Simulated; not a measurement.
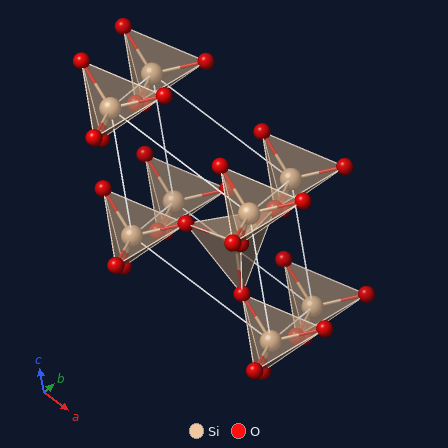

System: V on Si in SiO₂. The picture shows the cell.

Structure:
```xyz
6
Lattice="-2.4909 2.4909 3.6677 2.4909 -2.4909 3.6677 2.4909 2.4909 -3.6677" Properties=species:S:1:pos:R:3 pbc="T T T"
Si    0.0000    0.0000    0.0000
Si    0.0000    2.4909    1.8338
O     0.4802    1.2454    0.9169
O     1.2454    2.9711    2.7508
O    -1.2454    2.0107    2.7508
O    -0.4802    3.7363    0.9169
```

How it was computed, with an electronic-structure code: plane-wave DFT with PAW datasets, no spin-orbit coupling: charge states of a defect in a supercell, each relaxed, energies with the Fermi level at the host's valence band top, point-charge and alignment terms added, levels over that top; states with a carrier in a band of the host get no energy and no level, and a charge is named only where none of them lies lower; host gap over the whole zone. Level: PBEsol.

host atoms in supercell 24; wave cutoff 420 eV; k mesh 2×2×2; k shift (0.5, 0.5, 0.5) (mesh steps); xc grid 2; gaussian smearing 0.02 eV; start displacement 0 Å; electrons started on no chosen atoms; host gap 5.817 eV.

Describe the result: the formation energy of each charge state against the Fermi level.

The stable charge changes at 2.68 eV (+1/0) above the valence band top. Of the charges run, the lowest is +1 at the valence band top, 0 at mid-gap and 0 at the conduction band bottom, 5.82 eV higher. With the Fermi level at mid-gap the formation energy is 2.4 eV against the elements' standard states.

```json
{"charge": "+1", "formation energy with the Fermi level at the valence band top (eV)": "-0.26"}
{"charge": "0", "formation energy with the Fermi level at the valence band top (eV)": "2.42"}
```

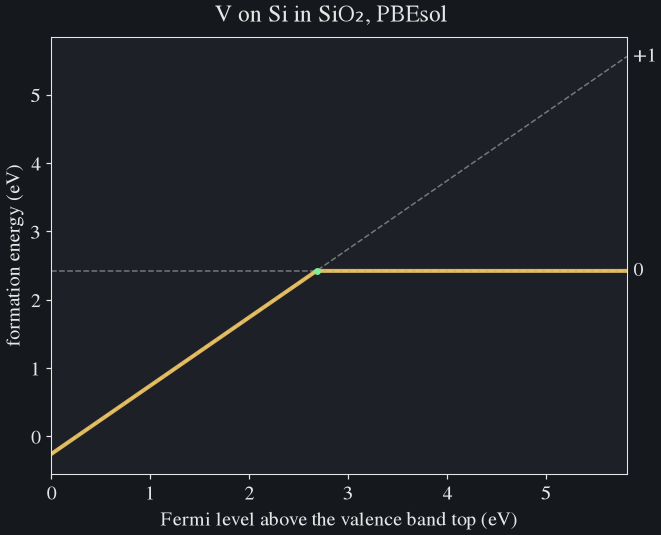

The thick line follows the lowest charge state; the axis spans the host's computed gap.

Caveats: net starting moment lost; no random start, atoms held to the supercell's symmetry; potential alignment in doubt; small supercell.

Wall-clock times with 24 atoms in the input: PBEsol single point, 1 s; PBEsol relaxation (2 runs), 13 to 14 s each. They ran on 8 threads of Arm Neoverse V1. Launch command: `dft run input.yaml --threads 8 --pin off --max-ram 16384MiB --backend cpu --events-out ev --progress --plain --runs-dir out`. This isn't a like-for-like benchmark. The machines were shared, so the times are rough. The program was a development build.
